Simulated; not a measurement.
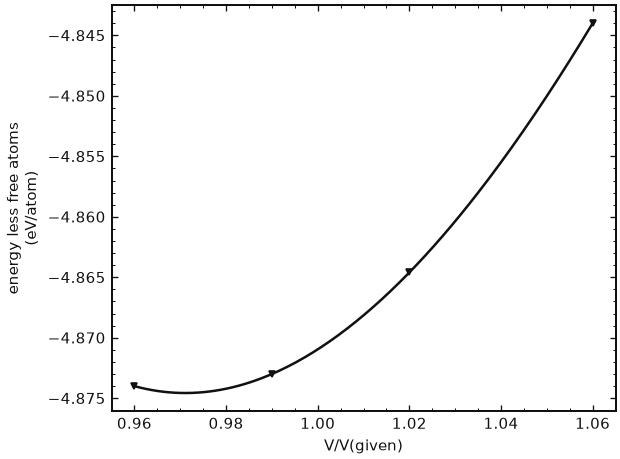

The picture above shows the energy less free atoms against V/V(given).

How it was computed, with an electronic-structure code: periodic Kohn-Sham DFT of a crystal at fixed atoms, scaled to the stated factor times the given cell; pressure positive in compression, energy less spherical unpolarised free atoms. Level: PBEsol.

> For which of these solids was it computed?
A. ScCl, R-3m (No. 166), 23.3 Å³/atom
B. TaGa₃, I4/mmm (No. 139), 15.7 Å³/atom
C. YSi₂, P6/mmm (No. 191), 17.5 Å³/atom

A, ScCl: energy less free atoms from −4.8740 eV/atom to −4.8440 eV/atom. The others give: TaGa₃, energy less free atoms from −5.3510 eV/atom to −5.3301 eV/atom; YSi₂, energy less free atoms from −6.0419 eV/atom to −5.9213 eV/atom.

For ScCl, limits of the calculation: the atomic fractions, and in a volume scan the shape, are frozen while scaling, which makes layered, chain and framework solids too stiff.

For TaGa₃, limits of the calculation: no spin-orbit coupling on heavy atoms; the atomic fractions, and in a volume scan the shape, are frozen while scaling, which makes layered, chain and framework solids too stiff.

For YSi₂, limits of the calculation: the volumes run don't bracket the minimum of the energy, so any equilibrium value is extrapolated; the atomic fractions, and in a volume scan the shape, are frozen while scaling, which makes layered, chain and framework solids too stiff.

Time and hardware: 13 timed runs behind this (inputs of 3 to 4 atoms) took 48 s to 7.1 min of wall time each (median 1.9 min), on one thread of Arm Neoverse V1. Launch command: `dft run input.yaml --threads 1 --pin off --max-ram 4096MiB --backend cpu --events-out ev --progress --plain --runs-dir out`. The hosts were shared with other jobs. The program was a development build.
